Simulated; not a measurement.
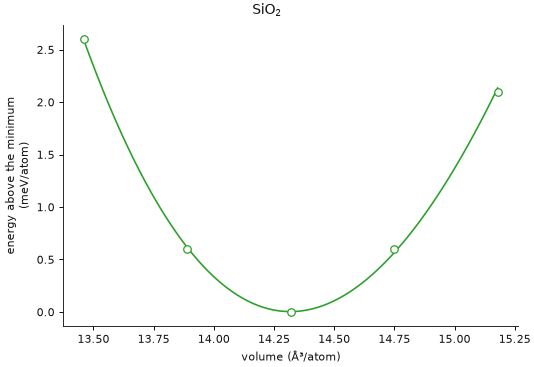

The picture above shows the energy above the minimum against volume for SiO₂, space group P4_32_12 (No. 96).

Structure:
```
CELL_PARAMETERS angstrom
4.98338 0.00000 0.00000
0.00000 4.98338 0.00000
0.00000 0.00000 6.91954
ATOMIC_POSITIONS crystal
Si 0.80206 0.80206 0.50000
Si 0.69794 0.30206 0.25000
Si 0.19794 0.19794 0.00000
Si 0.30206 0.69794 0.75000
O 0.26169 0.39152 0.81891
O 0.10848 0.76169 0.56891
O 0.73831 0.60848 0.31891
O 0.89152 0.23831 0.06891
O 0.76169 0.10848 0.43109
O 0.60848 0.73831 0.68109
O 0.23831 0.89152 0.93109
O 0.39152 0.26169 0.18109
```

Computed with an electronic-structure code: third-order Birch-Murnaghan fit to density functional energies at scaled volumes of the given relaxed cell, shape and atoms relaxed at each volume (as far as symmetry leaves them free); energies count from the fitted minimum; plane waves with PAW datasets, Γ-centred k mesh. Level: r2SCAN, no spin polarisation.

wave cutoff 500 eV; k mesh 6×6×4; occupations Gaussian; smearing width 0.02 eV.

From this curve and the settings, what does the calculation give for the pressure and gap on the k mesh at the same points?

The pressure falls from 1.01 GPa at volume 13.461 Å³/atom to −0.78 GPa at 15.179 Å³/atom, and changes sign near 14.32 Å³/atom. The gap on the k mesh stays open and runs from 6.469 eV at volume 13.461 Å³/atom to 6.228 eV at 15.179 Å³/atom.

```csv
volume (Å³/atom),pressure (GPa),gap on the k mesh (eV)
13.461,1.01,6.469
13.890,0.48,6.406
14.320,0.00,6.343
14.750,-0.42,6.285
15.179,-0.78,6.228
```

Wall-clock times with 12 atoms in the input, where recorded: r2SCAN cell relaxation, 21 s on 2 threads of Intel Xeon 6975P-C (Granite Rapids); r2SCAN fixed-volume relaxation (4 runs), 75 to 88 s each on 2 threads of Intel Xeon at 2.6 GHz (Ice Lake). Launch command: `dft run input.yaml --threads 2 --pin off --max-ram 5120MiB --backend cpu --events-out ev --progress --plain --runs-dir out`. Each time covers all that its run computed. The hosts were shared, and the program was a development build.
